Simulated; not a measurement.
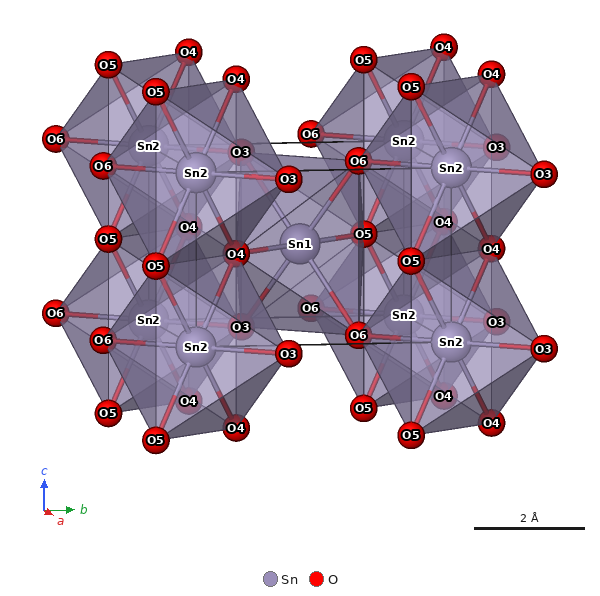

**Figure 1.** The structure (polyhedral view of the cell of the calculation, seen slightly off an axis; polyhedra are completed across the faces of the cell; atoms are numbered from 1 in the order of the input).

**SnO$_{2}$: a failed or faulty run and its cure**

System: SnO$_{2}$ (6 atoms in the cell).
Method of the first run: DFT, LDA, plane waves, PAW, no spin polarisation.

The structure derives from a Materials Project entry. Some settings of this run were made unusual or wrong on purpose. Text and figures count atoms from 1; the logs count them from 0 in places.

### Input, the first run
```yaml
crystal:
  lattice:
    - [4.7212714577, 0.0, 0.0]
    - [0.0, 4.7242464993, 0.0]
    - [0.0, 0.0, 3.190019402]
  atoms:
    - { symbol: Sn, position: [0.5, 0.5, 0.5] }
    - { symbol: Sn, position: [0.0, 0.0, 0.0] }
    - { symbol: O, position: [0.3055669597, 0.3065721281, 0.0] }
    - { symbol: O, position: [0.8055669597, 0.1934278719, 0.5] }
    - { symbol: O, position: [0.1944330403, 0.8065721281, 0.5] }
    - { symbol: O, position: [0.6944330403, 0.6934278719, 0.0] }
basis:
  ecutwfc: 420
kpoints:
  mp_grid: { grid: [6, 6, 8] }
hamiltonian:
  xc: lda
scf:
  occupations: { method: fermi_dirac, width: 1.0 }
  max_iter: 50
output:
  forces: true
  eigenvalues: true
  stress: true
```

Launched with:
```bash
dft run input.yaml --threads 1 --pin off --max-ram 2560MiB --backend cpu --events-out ev --progress --plain --runs-dir out
```

Hardware: 1 thread of AMD EPYC (Zen 3), 32 GiB of memory available, shared host.

### Output, shortened to warnings, some set-up lines, iterations and results (the first run)
```
Basis set: ecut = 420 eV, 1411 PW (Γ)
Symmetry: 8 space group operations
k-points: 80 of 288
Initial density: superposition of atomic densities (neutral atoms: chi_scale 0, normalization atom), corrected by the library's trained network
[...]
SCF iter   1: F=—  HF=-13981.233214 eV  |F-HF|=—  |Δ(HF+E_count)|=         —  Δρ=2.53e-2  dr2=3.96e-1  ethr=1.77e-3  ⟨swp⟩=8.7  Hψ=17421  notcnv=0
SCF iter   2: F=—  HF=-13981.128209 eV  |F-HF|=—  |Δ(HF+E_count)|=   1.05e-1  Δρ=8.83e-3  dr2=3.32e-2  ethr=7.61e-4  ⟨swp⟩=1.4  Hψ=4598  notcnv=0
SCF iter   3: F=—  HF=-13981.118873 eV  |F-HF|=—  |Δ(HF+E_count)|=   9.34e-3  Δρ=3.81e-3  dr2=6.54e-3  ethr=6.38e-5  ⟨swp⟩=1.0  Hψ=3617  notcnv=0
SCF iter   4: F=—  HF=-13981.116663 eV  |F-HF|=—  |Δ(HF+E_count)|=   2.21e-3  Δρ=5.02e-4  dr2=1.83e-4  ethr=1.26e-5  ⟨swp⟩=1.4  Hψ=4083  notcnv=0
SCF iter   5: F=—  HF=-13981.116629 eV  |F-HF|=—  |Δ(HF+E_count)|=   3.42e-5  Δρ=1.73e-4  dr2=2.90e-5  ethr=3.51e-7  ⟨swp⟩=1.6  Hψ=4023  notcnv=0
SCF iter   6: F=—  HF=-13981.116622 eV  |F-HF|=—  |Δ(HF+E_count)|=   7.58e-6  Δρ=4.91e-5  dr2=2.79e-6  ethr=5.58e-8  ⟨swp⟩=2.2  Hψ=6121  notcnv=0
SCF iter   7: F=—  HF=-13981.116621 eV  |F-HF|=—  |Δ(HF+E_count)|=   1.63e-7  Δρ=1.19e-5  dr2=1.36e-7  ethr=5.36e-9  ⟨swp⟩=1.9  Hψ=4661  notcnv=0
SCF iter   8: F=-13981.116621 eV  HF=-13981.116621 eV  |F-HF|=1.16e-9  |Δ(HF+E_count)|=   2.28e-8  Δρ=2.72e-6  dr2=4.37e-9  ethr=1.92e-10  ⟨swp⟩=6.8  Hψ=12354  notcnv=0
SCF 1 converged in 8 iterations: F = -13981.116621 eV  dr2 = 4.37e-9
SCF converged after 8 iterations
Free energy (F): -13981.116621 eV
Harris-Foulkes:  -13981.116621 eV  (|F-HF|=1.16e-9)
Internal energy: -13978.466232 eV  (E = F + TS)
E sigma→0 (E₀):  -13979.791427 eV
Entropy (-TS):   -2.650390 eV (-441.732 meV/atom)
Fermi energy:    11.535258 eV
--- Per-component energies (eV) ---
  E_band       = -123.399302
  E_kinetic    = 1084.035494
  E_local      = -2853.072306  (includes V_loc(G=0)·N_el)
  E_nonlocal   = 151.011798
  E_hartree    = 1475.630673
  E_xc         = -1043.714483
  E_vxc        = -566.313000  (∫ρ·V_xc dr)
  E_paw        = -8599.871692  (= ΣΔE_a)
  E_vpaw       = -890.330486  (= ΣTr[D̂ρ^β])
  E_aug_tail   = 0.010128  (compensation charges beyond the density's cutoff)
  E_ewald      = -4193.733327
  E_core_change = 1.237482  (= ΣΔE_core)
  E_smearing   = -2.650390  (= −TS)
  E_closure    = -0.000000  (closes the sum)
  Σ components = -13981.116621   (vs F -13981.116621, Δ=0.00e0)
--- Forces (eV/Å), atoms counted from 1 ---
  atom   1  Sn     0.00000000     0.00000000     0.00000000
  atom   2  Sn     0.00000000     0.00000000     0.00000000
  atom   3  O     -0.10347768    -0.10318428     0.00000000
  atom   4  O     -0.10347768     0.10318428     0.00000000
  atom   5  O      0.10347768    -0.10318428     0.00000000
  atom   6  O      0.10347768     0.10318428     0.00000000
  max |Σ_I F_I| component: 1.39e-17 eV/Å
--- Stress (GPa, compression-positive) ---
        7.802337       0.000000       0.000000
        0.000000       7.795139       0.000000
        0.000000       0.000000      11.069185
  P = ⅓ Tr σ = 8.8889 GPa (88.889 kbar)
```

Q: What should be changed in this input?

A: A setting was made wrong on purpose: a smearing of electronvolts (`scf.occupations`). So wide a smearing fills empty bands and washes out gaps and moments. The run converged all the same; its numbers are those of the faulty input and shouldn't be used.

A run of the same system that converges differs from this input as follows (lines with − go, lines with + come):
```diff
-  occupations: { method: fermi_dirac, width: 1.0 }
-  max_iter: 50
+  occupations: { method: gaussian, width: 0.05 }
```

### Output, shortened to warnings, some set-up lines, iterations and results (the second run)
```
Basis set: ecut = 420 eV, 1411 PW (Γ)
Symmetry: 8 space group operations
k-points: 80 of 288
Initial density: superposition of atomic densities (neutral atoms: chi_scale 0, normalization atom), corrected by the library's trained network
[...]
SCF iter   1: F=—  HF=-13980.426843 eV  |F-HF|=—  |Δ(HF+E_count)|=         —  Δρ=1.89e-2  dr2=2.10e-1  ethr=1.77e-3  ⟨swp⟩=6.0  Hψ=11194  notcnv=0  defer=7
SCF iter   2: F=—  HF=-13980.365667 eV  |F-HF|=—  |Δ(HF+E_count)|=   6.12e-2  Δρ=4.93e-3  dr2=6.87e-3  ethr=4.05e-4  ⟨swp⟩=2.3  Hψ=4445  notcnv=0  defer=147
SCF iter   3: F=—  HF=-13980.363302 eV  |F-HF|=—  |Δ(HF+E_count)|=   2.37e-3  Δρ=2.12e-3  dr2=1.69e-3  ethr=1.32e-5  ⟨swp⟩=2.6  Hψ=4326  notcnv=0  defer=67
SCF iter   4: F=—  HF=-13980.362755 eV  |F-HF|=—  |Δ(HF+E_count)|=   5.47e-4  Δρ=3.69e-4  dr2=7.05e-5  ethr=3.26e-6  ⟨swp⟩=2.0  Hψ=4319  notcnv=0  defer=67
SCF iter   5: F=—  HF=-13980.362751 eV  |F-HF|=—  |Δ(HF+E_count)|=   4.30e-6  Δρ=7.73e-5  dr2=3.02e-6  ethr=1.36e-7  ⟨swp⟩=1.6  Hψ=2890  notcnv=0  defer=67
SCF iter   6: F=-13980.362751 eV  HF=-13980.362752 eV  |F-HF|=4.45e-8  |Δ(HF+E_count)|=   7.89e-7  Δρ=1.20e-5  dr2=9.23e-8  ethr=1.92e-10  ⟨swp⟩=8.3  Hψ=12712  notcnv=0
SCF 1 converged in 6 iterations: F = -13980.362751 eV  dr2 = 9.23e-8
SCF converged after 6 iterations
Free energy (F): -13980.362751 eV
Harris-Foulkes:  -13980.362752 eV  (|F-HF|=4.45e-8)
Internal energy: -13980.362751 eV  (E = F + TS)
E sigma→0 (E₀):  -13980.362751 eV
Fermi energy:    9.825491 eV
--- Per-component energies (eV) ---
  E_band       = -127.204601
  E_kinetic    = 1081.629738
  E_local      = -2850.828007  (includes V_loc(G=0)·N_el)
  E_nonlocal   = 151.066263
  E_hartree    = 1475.143304
  E_xc         = -1042.092071
  E_vxc        = -564.546801  (∫ρ·V_xc dr)
  E_paw        = -8602.796326  (= ΣΔE_a)
  E_vpaw       = -894.841734  (= ΣTr[D̂ρ^β])
  E_aug_tail   = 0.010192  (compensation charges beyond the density's cutoff)
  E_ewald      = -4193.733327
  E_core_change = 1.237482  (= ΣΔE_core)
  E_smearing   = -0.000000  (= −TS)
  E_closure    = -0.000000  (closes the sum)
  Σ components = -13980.362751   (vs F -13980.362751, Δ=0.00e0)
--- Forces (eV/Å), atoms counted from 1 ---
  atom   1  Sn     0.00000000     0.00000000     0.00000000
  atom   2  Sn    -0.00000000     0.00000000     0.00000000
  atom   3  O      0.00048126    -0.00192009     0.00000000
  atom   4  O      0.00048126     0.00192009     0.00000000
  atom   5  O     -0.00048126    -0.00192009     0.00000000
  atom   6  O     -0.00048126     0.00192009     0.00000000
  max |Σ_I F_I| component: 0.00e0 eV/Å
--- Stress (GPa, compression-positive) ---
       -0.018983       0.000000       0.000000
        0.000000      -0.029815       0.000000
        0.000000       0.000000       0.033335
  P = ⅓ Tr σ = -0.0052 GPa (-0.052 kbar)
```

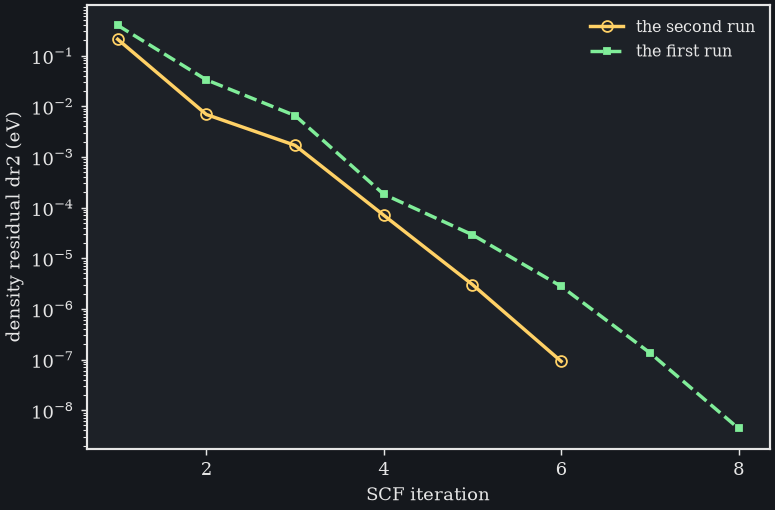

**Figure 2.** Convergence of the two runs: density residual dr2 against the SCF iteration. The second run takes 6 iterations in all, and the first run takes 8.

### The two runs side by side

| quantity | the first run | the second run |
| --- | --- | --- |
| outcome | converged | converged |
| free energy per atom (eV) | −2330.1861 | −2330.0605 |
| energy per atom, smearing taken to zero (eV) | −2329.9652 | −2330.0605 |
| pressure (GPa) | 8.89 | −0.01 |
| largest force (eV/Å) | 0.146 | 0.002 |
| SCF iterations | 8 | 6 |
| irreducible k-points | 80 | 80 |
| plane waves at Γ | 1411 | 1411 |
| wall time (shared host) | 8.5 s | 6 s |

The total energy of the second run is 95.2 meV per atom lower, which measures the change of settings and not a stability. The pressure goes from 8.89 to −0.01 GPa. The largest force goes from 0.146 to 0.002 eV/Å. The SCF takes 6 iterations against 8.
